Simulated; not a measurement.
System: GaP (space group R-3m).

Computed with an electronic-structure code: all-electron LAPW DFT, no spin polarisation; energies at scaled volumes of the given cell, shape and fractions fixed, counted from the fit's minimum, third-order Birch-Murnaghan fit. All runs: no spin polarisation.

- k mesh: 8×8×8
- occupations: Fermi–Dirac
- smearing width: 0.05 eV
- potentials: all electron LAPW, scalar relativistic

Describe the result: the pressure against volume, with one curve for each functional. The cases: r2SCAN; PBEsol.

The fitted equilibrium volumes, smallest first, are PBEsol 20.223, r2SCAN 20.395 Å³/atom. The fitted bulk moduli, smallest first, are PBEsol 79.5, r2SCAN 81.7 GPa. For r2SCAN, the pressure falls from 2.76 GPa at volume 19.76 Å³/atom to −5.94 GPa at 22.29 Å³/atom, and changes sign near 20.40 Å³/atom. For PBEsol, the pressure falls from 1.93 GPa at volume 19.76 Å³/atom to −6.18 GPa at 22.29 Å³/atom, and changes sign near 20.23 Å³/atom.

r2SCAN:
```tsv
volume (Å³/atom)	pressure (GPa)
19.76	2.76
20.18	0.87
20.61	-0.81
21.03	-2.32
21.45	-3.67
21.87	-4.87
22.29	-5.94
```

PBEsol:
```tsv
volume (Å³/atom)	pressure (GPa)
19.76	1.93
20.18	0.16
20.61	-1.42
21.03	-2.82
21.45	-4.07
21.87	-5.19
22.29	-6.18
```

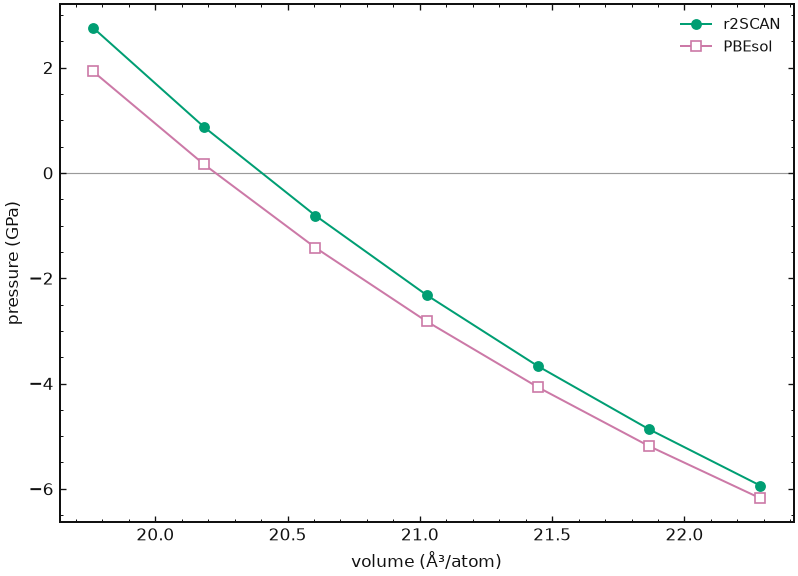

Note: the atomic fractions, and in a volume scan the shape, are frozen while scaling, which makes layered, chain and framework solids too stiff.

Wall-clock times with 4 atoms in the input: PBEsol equation of state, 4.1 min; r2SCAN equation of state, 4.9 min. They ran on 2 threads of AMD EPYC 7R43 (Zen 3). This isn't a like-for-like benchmark. The hosts were shared, so the times are rough. The program was a development build.
